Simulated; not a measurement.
# Fe: what the fields show

Input

```
crystal:
  lattice:
    - [1.7000753688, 1.7262356591, 3.7097032485]
    - [1.7000753688, -1.7262356591, 0.0]
    - [1.7000753688, 1.7262356591, -3.7097032485]
  atoms:
    - { symbol: Fe, position: [0.5, 0.5, 0.0], spin: 3.0 }
    - { symbol: Fe, position: [0.0, 0.5, 0.5], spin: 3.0 }
    - { symbol: Fe, position: [0.0, 0.0, 0.0], spin: -3.0 }
    - { symbol: Fe, position: [0.5, 0.0, 0.5], spin: -3.0 }
magnetization:
  spin_polarized: true
kpoints:
  mp_grid: { grid: [7, 11, 7] }
scf:
  occupations: { method: fermi_dirac, width: 0.05 }
  lower_state_search: "off"
hamiltonian:
  xc: pbe
  pseudopotentials: { kind: paw }
output:
  forces: true
  stress: true
  eigenvalues: true
  write_density: true
  write_potential: true
  elf: true
  volumetric_format: npy
```

Run with:

```sh
dft run input.yaml --threads 2 --pin off --max-ram 6144MiB --backend cpu --events-out ev --progress --plain --runs-dir out
```

Space group Fmmm (the run itself found Cmmm); a cell that goes back to a database of computed crystals (as listed there, or changed since), not necessarily the ambient phase; spin-polarised.

Theory: DFT, PBE, PAW with the program's default frozen-core files, scalar-relativistic.

In a PAW calculation such maps are meaningful between the atoms, not at the nuclei.

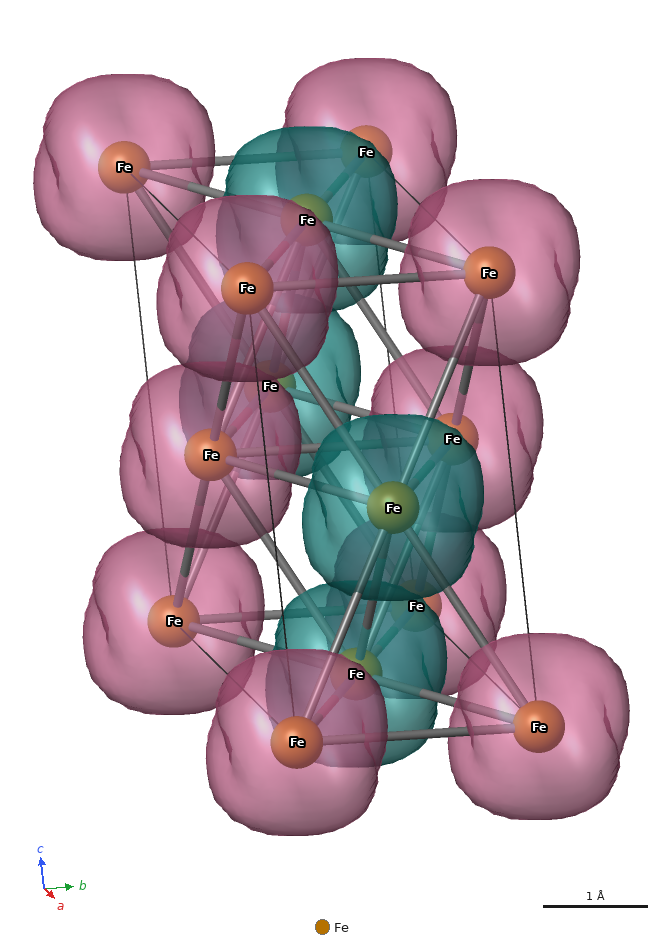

Figure 1. Isosurfaces of the spin density at +0.08 (teal) and −0.08 e/Å³ (pink), seen slightly off an axis. Sticks mark near contacts.

> Which atoms carry the moments, and with what signs?

The largest spin moments sit on Fe: +1.6 μB (×2) and −1.6 μB (×2) in one cell of 4 atoms: antiferromagnetic in this solution, which needn't be the ground state, with some nearest magnetic neighbours parallel and some opposed. The cell of the calculation (4 atoms) carries 0.0 μB of net spin moment.

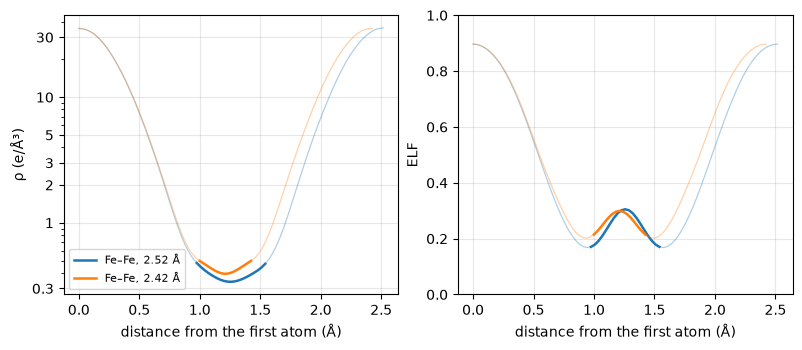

Figure 2. Valence electron density and ELF along straight lines between neighbouring atoms. Thin, pale parts lie inside the atomic spheres.

> Compare the contacts.

Fe–Fe (2.52 Å): ρ is about 0.34 e/Å³ halfway; the ELF is about 0.30 at the midpoint.
Fe–Fe (2.42 Å): ρ at the midpoint is about 0.39 e/Å³; the ELF is about 0.30 at the midpoint; no localised pair shows between them.

> Does the calculation make it a metal, or give it a gap?

It is gapless in this calculation (a metal or semimetal).

Timing: the run behind this (4 atoms in its input) took 6.5 s of wall time on 2 threads of Intel Xeon 6975P-C (Granite Rapids), with a peak memory of 0.66 GiB. The host was shared, and the program was a development build.
